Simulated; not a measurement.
The coordinates of a crystal:

Space group P6_3mc (No. 186). a = 4.011 Å, b = 4.011 Å, c = 6.595 Å, α = 90.00°, β = 90.00°, γ = 120.00°
```json
{"atom": "Al", "site": "2b", "symmetry": "3m.", "x": "0.6667", "y": "0.3333", "z": "0.5006"}
{"atom": "As", "site": "2b", "symmetry": "3m.", "x": "0.6667", "y": "0.3333", "z": "0.8749"}
```

> Describe what this structure looks like.

The stoichiometry is AlAs. The structure has P6_3mc (No. 186) symmetry and a primitive hexagonal lattice. Prototype: wurtzite. Content of the cell: 2 Al, 2 As (Z = 2). Al bonds to four As in a tetrahedral arrangement at 2.46 to 2.47 Å. Each As atom has four Al in a tetrahedral arrangement at 2.46 to 2.47 Å around it. The bonds build a three-dimensional framework.

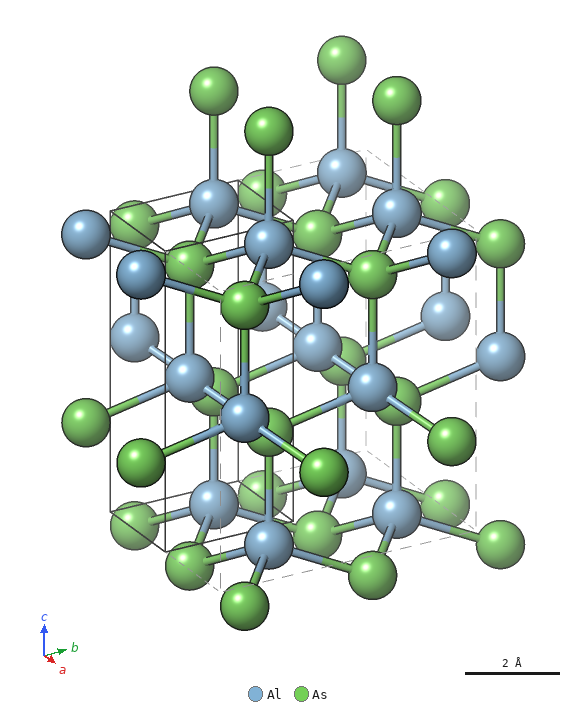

An orthographic ball-and-stick view of the structure, slightly off an axis. The picture spans 2×2×1 cells, one conventional unit cell being drawn with solid lines. Neighbours across the faces are drawn wherever a bond reaches them.

Starting structure: a structure listed in the Materials Project, with elements exchanged, so it need not be a known form of the compound. The cell was then strained or its atoms displaced on purpose. The program was used for an electronic-structure calculation on it.

The PBE single point behind this (4 atoms in its input) took 6.7 s of wall time on one thread (processor not recorded). Command: `dft run input.yaml --threads 1 --pin off --max-ram 1331MiB --backend cpu --events-out ev --progress --plain --runs-dir out`. The program was a development build.
